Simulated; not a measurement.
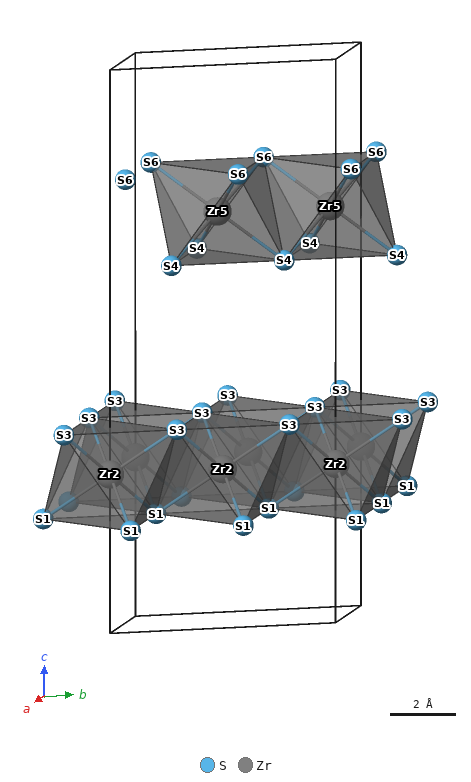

**Figure 1.** The input geometry of the first run (polyhedral view of the 1 × 2 repeat of the cell, with the vacuum cut short, seen slightly off an axis; polyhedra are completed across the faces of the cell; atoms are numbered from 1 in the order of the input). An atom can appear more than once, as a periodic image.

**ZrS2: a changed input and its effect**

System: ZrS2 (slab, 6 atoms in the cell).
Method of the first run: DFT PBE+D3(BJ), scalar-relativistic, plane waves, PAW, PAW set soft_1, no spin polarisation.

The structure derives from an entry of the Crystallography Open Database. Text and figures count atoms from 1; the logs count them from 0 in places.

### Input, the first run
```yaml
crystal:
  lattice:
    - [3.6488395577, 0.0, 0.0]
    - [-1.8244197788, 3.1599877513, 0.0]
    - [0.0, 0.0, 23.3343036499]
  atoms:
    - { symbol: S, position: [0.6666666667, 0.3333333333, 0.1928491232] }
    - { symbol: Zr, position: [0.0, 0.0, 0.2553569201] }
    - { symbol: S, position: [0.3333333333, 0.6666666667, 0.317864717] }
    - { symbol: S, position: [0.5555555556, 0.4444444444, 0.5209991268] }
    - { symbol: Zr, position: [1.2222222222, 0.7777777778, 0.5835069236] }
    - { symbol: S, position: [0.8888888889, 0.1111111111, 0.6460147205] }
basis:
  ecutwfc: 420
kpoints:
  mp_grid: { grid: [9, 9, 1] }
hamiltonian:
  xc: pbe
  pseudopotentials: { kind: paw, paw: { folder: soft_1 } }
  dispersion: d3bj
scf:
  occupations: { method: gaussian, width: 0.05 }
output:
  forces: true
  eigenvalues: true
efield:
  axis: 3
  dipole_correction: true
  ramp_width: 0.04
```

Launched with:
```bash
dft run input.yaml --threads 1 --pin off --max-ram 3072MiB --backend cpu --events-out ev --progress --plain --runs-dir out
```

Hardware: 1 thread of AMD EPYC (Zen 5), 32 GiB of memory available, shared host.

### Output, shortened to warnings, some set-up lines, iterations and results (the first run)
```
Basis set: ecut = 420 eV, 5189 PW (Γ), exchange–correlation on 50×50×320 points (8 copies of the dense FFT grid, shifted against one another)
Symmetry: 2 space group operations
k-points: 25 of 81 (time reversal used)
Initial density: superposition of atomic densities (neutral atoms: chi_scale 0, normalization atom)
[...]
SCF iter   1: F=—  HF=-11988.562209 eV  |F-HF|=—  |Δ(HF+E_count)|=         —  Δρ=3.64e-2  dr2=5.70e0  ethr=3.10e-3  p=0.000 e·Å  D=3.33e-8 V/Å  ΔV_dip=-0.00 eV  …
SCF iter   2: F=—  HF=-11987.005756 eV  |F-HF|=—  |Δ(HF+E_count)|=    1.56e0  Δρ=1.40e-2  dr2=7.70e-1  ethr=3.10e-3  p=-0.000 e·Å  D=-1.10e-4 V/Å  ΔV_dip=0.00 eV  …
SCF iter   3: F=—  HF=-11986.895195 eV  |F-HF|=—  |Δ(HF+E_count)|=   1.11e-1  Δρ=6.90e-3  dr2=1.22e-1  ethr=1.60e-3  p=0.000 e·Å  D=8.44e-5 V/Å  ΔV_dip=-0.00 eV  …
SCF iter   4: F=—  HF=-11986.891534 eV  |F-HF|=—  |Δ(HF+E_count)|=   3.66e-3  Δρ=2.03e-3  dr2=1.33e-2  ethr=2.54e-4  p=-0.000 e·Å  D=-9.13e-5 V/Å  ΔV_dip=0.00 eV  …
SCF iter   5: F=—  HF=-11986.892979 eV  |F-HF|=—  |Δ(HF+E_count)|=   1.44e-3  Δρ=3.73e-4  dr2=7.33e-4  ethr=2.77e-5  p=0.000 e·Å  D=3.24e-4 V/Å  ΔV_dip=-0.01 eV  …
SCF iter   6: F=—  HF=-11986.893116 eV  |F-HF|=—  |Δ(HF+E_count)|=   1.37e-4  Δρ=2.21e-4  dr2=8.56e-4  ethr=1.53e-6  p=-0.001 e·Å  D=-8.60e-4 V/Å  ΔV_dip=0.02 eV  …
SCF iter   7: F=—  HF=-11986.893022 eV  |F-HF|=—  |Δ(HF+E_count)|=   9.35e-5  Δρ=8.53e-5  dr2=6.46e-5  ethr=1.53e-6  p=0.000 e·Å  D=1.73e-4 V/Å  ΔV_dip=-0.00 eV  …
SCF iter   8: F=—  HF=-11986.893056 eV  |F-HF|=—  |Δ(HF+E_count)|=   3.33e-5  Δρ=1.62e-5  dr2=1.75e-6  ethr=1.35e-7  p=0.000 e·Å  D=4.06e-5 V/Å  ΔV_dip=-0.00 eV  …
SCF iter   9: F=—  HF=-11986.893056 eV  |F-HF|=—  |Δ(HF+E_count)|=   9.12e-8  Δρ=5.10e-6  dr2=1.91e-7  ethr=3.64e-9  p=0.000 e·Å  D=3.50e-5 V/Å  ΔV_dip=-0.00 eV  …
SCF iter  10: F=-11986.893056 eV  HF=-11986.893056 eV  |F-HF|=2.60e-8  |Δ(HF+E_count)|=   2.38e-8  Δρ=2.06e-6  dr2=3.15e-8  ethr=2.08e-10  p=0.000 e·Å  D=3.26e-5 V/Å  …
SCF 1 converged in 10 iterations: F = -11986.893056 eV  dr2 = 3.15e-8
SCF converged after 10 iterations
Free energy (F): -11986.893056 eV
Harris-Foulkes:  -11986.893056 eV  (|F-HF|=2.60e-8)
Internal energy: -11986.893056 eV  (E = F + TS)
E sigma→0 (E₀):  -11986.893056 eV
Fermi energy:    0.905882 eV
Dipole field:    D = 0.000058 V/Å  (p = 0.000087 e·Å, saw-weighted, corrected)
Work function:   Φ+ = 5.8437 eV   Φ− = 5.8451 eV
Levels:          The Fermi level and band energies are counted from a zero that moves with the ramp; work functions are not
--- Per-component energies (eV) ---
  E_band       = -646.290502
  E_kinetic    = 1053.593889
  E_local      = -15573.506254  (includes V_loc(G=0)·N_el)
  E_nonlocal   = 283.095932
  E_hartree    = 7257.079499
  E_xc         = -666.375374
  E_vxc        = -697.832472  (∫ρ·V_xc dr)
  E_paw        = -8360.721755  (= ΣΔE_a)
  E_vpaw       = -225.806171  (= ΣTr[D̂ρ^β])
  E_aug_tail   = -0.000048  (compensation charges beyond the density's cutoff)
  E_efield     = 0.000000  (sawtooth field / dipole correction)
  E_vefield    = 0.000000  (∫n·V_field dr)
  E_ewald      = 4021.504917
  E_disp       = -1.563861  (pairwise vdW)
  E_smearing   = -0.000000  (= −TS)
  E_closure    = 0.000000  (closes the sum)
  Σ components = -11986.893056   (vs F -11986.893056, Δ=0.00e0)
--- Forces (eV/Å), atoms counted from 1 ---
  atom   1  S     -0.00008423     0.00004863     0.00311297
  atom   2  Zr     0.00005527    -0.00003191     0.02142583
  atom   3  S      0.00033344    -0.00019251     0.03718266
  atom   4  S     -0.00035963     0.00020764    -0.03705636
  atom   5  Zr    -0.00000252     0.00000146    -0.02143393
  atom   6  S      0.00005791    -0.00003343    -0.00324364
  max |Σ_I F_I| component: 1.25e-5 eV/Å
```

The input of the second run differs as follows (lines with − go, lines with + come):
```diff
+  max_iter: 75
+magnetization:
+  spin_polarized: true
+  initial_magnetization: 1
```

What does this change do to the results?

The energy is the same within 0.01 meV per atom. With spin allowed, the absolute moment of the cell comes to 0.00 μB. The SCF takes 14 iterations against 10. On the same kind of shared host the second run took about 3 times as long.

### Output, shortened to warnings, some set-up lines, iterations and results (the second run)
```
WARN: the starting moments were not kept: the SCF closed with an absolute magnetisation of 2.9e-6 μB, where they sum to 1 μB in size (6 sites). That is at most 0.1 of that sum. Measured as dr2_m measures the in/out step, that magnetisation stands 4.1e-13 eV from none, at or under the dr2_threshold of 1.0e-7 eV: it is no larger than a step whose dr2_m would equal this threshold. The system may …
Basis set: ecut = 420 eV, 5189 PW (Γ), exchange–correlation on 50×50×320 points (8 copies of the dense FFT grid, shifted against one another)
Symmetry: 2 space group operations
k-points: 25 of 81 (time reversal used)
Initial density: superposition of atomic densities (neutral atoms: chi_scale 0, normalization atom)
[...]
SCF iter   1: F=—  HF=-11982.295057 eV  |F-HF|=—  |Δ(HF+E_count)|=         —  Δρ=1.30e-2 (↑1.25e-2 ↓1.30e-2)  dr2=3.25e0  dr2_m=3.31e-3  M=1.000 μB ∫|m|=1.000 μB  β_m=1.00  …
SCF iter   2: F=—  HF=-11984.588560 eV  |F-HF|=—  |Δ(HF+E_count)|=         —  Δρ=9.53e-3 (↑8.91e-3 ↓9.53e-3)  dr2=1.14e0  dr2_m=3.31e-2  M=0.000 μB ∫|m|=0.073 μB  β_m=0.30  …
SCF iter   3: F=—  HF=-11985.691722 eV  |F-HF|=—  |Δ(HF+E_count)|=    1.10e0  Δρ=7.22e-3 (↑6.76e-3 ↓7.22e-3)  dr2=5.79e-1  dr2_m=1.66e-2  M=0.000 μB ∫|m|=0.057 μB  β_m=0.30  …
SCF iter   4: F=—  HF=-11986.868888 eV  |F-HF|=—  |Δ(HF+E_count)|=    1.18e0  Δρ=3.02e-3 (↑2.98e-3 ↓3.02e-3)  dr2=8.42e-2  dr2_m=4.90e-4  M=0.000 μB ∫|m|=0.021 μB  β_m=0.30  …
SCF iter   5: F=—  HF=-11986.881364 eV  |F-HF|=—  |Δ(HF+E_count)|=   1.25e-2  Δρ=1.56e-3 (↑1.56e-3 ↓1.53e-3)  dr2=2.14e-2  dr2_m=3.53e-4  M=0.000 μB ∫|m|=0.014 μB  β_m=0.30  …
[... 5 lines ...]
SCF iter  11: F=—  HF=-11986.893055 eV  |F-HF|=—  |Δ(HF+E_count)|=   1.32e-6  Δρ=9.43e-6 (↑8.58e-6 ↓9.43e-6)  dr2=9.71e-7  dr2_m=6.64e-9  M=0.000 μB ∫|m|=0.000 μB  β_m=0.30  …
SCF iter  12: F=—  HF=-11986.893055 eV  |F-HF|=—  |Δ(HF+E_count)|=   3.90e-7  Δρ=2.23e-6 (↑1.95e-6 ↓2.23e-6)  dr2=3.69e-8  dr2_m=8.97e-10  M=0.000 μB ∫|m|=0.000 μB  β_m=0.30  …
SCF iter  13: F=—  HF=-11986.893056 eV  |F-HF|=—  |Δ(HF+E_count)|=   1.05e-7  Δρ=7.76e-7 (↑7.76e-7 ↓7.60e-7)  dr2=6.64e-9  dr2_m=1.37e-11  M=0.000 μB ∫|m|=0.000 μB  β_m=0.30  …
SCF iter  14: F=-11986.893056 eV  HF=-11986.893056 eV  |F-HF|=4.47e-10  |Δ(HF+E_count)|=   1.53e-8  Δρ=5.38e-7 (↑5.38e-7 ↓5.28e-7)  dr2=1.80e-9  dr2_m=3.73e-12  M=0.000 μB …
SCF 1 converged in 14 iterations: F = -11986.893056 eV  dr2 = 1.80e-9
WARN: the starting moments were not kept: the SCF closed with an absolute magnetisation of 2.9e-6 μB, where they sum to 1 μB in size (6 sites). That is at most 0.1 of that sum. Measured as dr2_m measures the in/out step, that magnetisation stands 4.1e-13 eV from none, at or under the dr2_threshold …
this state was not tested for a lower state beside it, because the mixer in use, unlike msr1, does not test its closes by its own steps (another_mixer; see scf.mixing.algorithm and scf.lower_state_search)
SCF converged after 14 iterations
Magnetization: 0.0000 μB (24.0000 up, 24.0000 down)
Absolute magnetization: 0.0000 μB (∫|ρ↑−ρ↓|, with the PAW one-centre terms)
Spin contamination: 0.0000 ħ² per cell (⟨S²⟩ above its minimum at these occupations)
Per-site moments (μB) at R_I (Å): [(-3.0067527663018434e-8, 1.056954581244167), (9.098387966104538e-9, 1.056954581244167), (-1.6819689954823066e-8, 1.056954581244167), (-3.593758848393288e-8, 1.0569545807034415), (3.020493593941489e-8, 1.0569545807034415), (-5.1492254243104766e-8, …
Free energy (F): -11986.893056 eV
Harris-Foulkes:  -11986.893056 eV  (|F-HF|=4.47e-10)
Internal energy: -11986.893056 eV  (E = F + TS)
E sigma→0 (E₀):  -11986.893056 eV
Fermi energy:    0.905891 eV
[...]
```

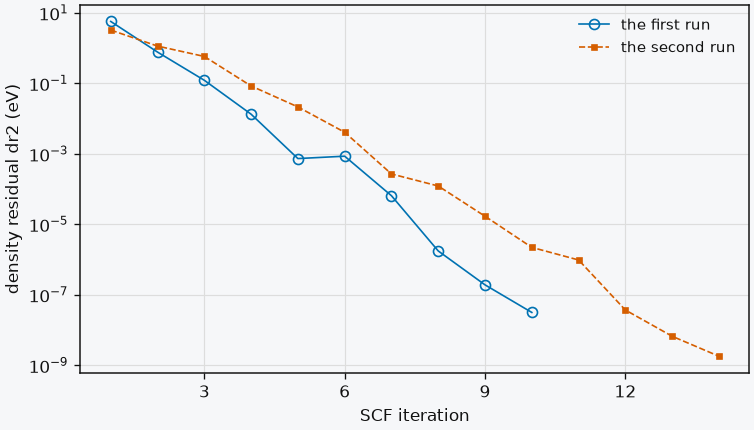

**Figure 2.** Convergence of the two runs: density residual dr2 against the SCF iteration. The first run takes 10 iterations in all, and the second run takes 14.

### The two runs side by side

```tsv
quantity	the first run	the second run
outcome	converged	converged
free energy per atom (eV)	−1997.8155	−1997.8155
gap on the mesh (eV)	1.12	1.12
work function (eV)	5.84	–
largest force (eV/Å)	0.037	0.037
SCF iterations	10	14
irreducible k-points	25	25
plane waves at Γ	5189	5189
net moment of the cell (μB)	–	0.00
absolute moment of the cell (μB)	–	0.00
wall time (shared host)	8 s	24 s
```

For the second run: This input holds a deliberate fault: a spin that needn't suit the system (`magnetization`). It hardly changed the energy here: the run converged to that of the sound run within 1 meV per atom. Warnings: starting moments were lost or changed; no lower state was ruled out.
